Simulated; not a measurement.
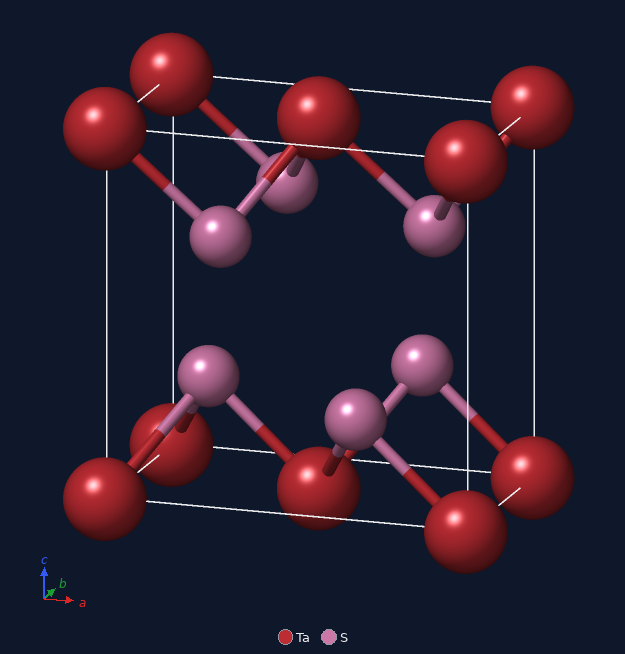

Crystal structure, ball-and-stick style, seen slightly off an axis. One conventional unit cell is framed, with atoms on its boundary repeated.

Unit-cell dimensions: a = 5.975 Å, b = 3.504 Å, c = 6.048 Å, α = 90.00°, β = 90.61°, γ = 90.00°.

Sticks mark S–Ta up to 3.15 Å (cut-off distances).

Q: Formula?

A: TaS2. The cell holds 2 Ta, 4 S, counting shared atoms by their share.

Q: What surrounds each S atom?

A: Three Ta in a trigonal pyramidal arrangement at about 2.5 to 2.7 Å.

Q: How do the bonded atoms link up through the crystal?

A: The bonds build TaS2 layers parallel to (001).

The cell started as a structure as deposited in the Crystallography Open Database. The cell was then strained or its atoms displaced on purpose. It was run through an electronic-structure code as a DFT input.

At this level of theory the cell isn't at rest (stretched, at -14 GPa and force components up to 1.9 eV/Å), so its distances can differ from those at equilibrium, the more so the softer the solid.

Run time: the PBEsol single point behind this (3 atoms in its input) needed 21 s of wall time on one thread (processor not recorded). The program was a development build.
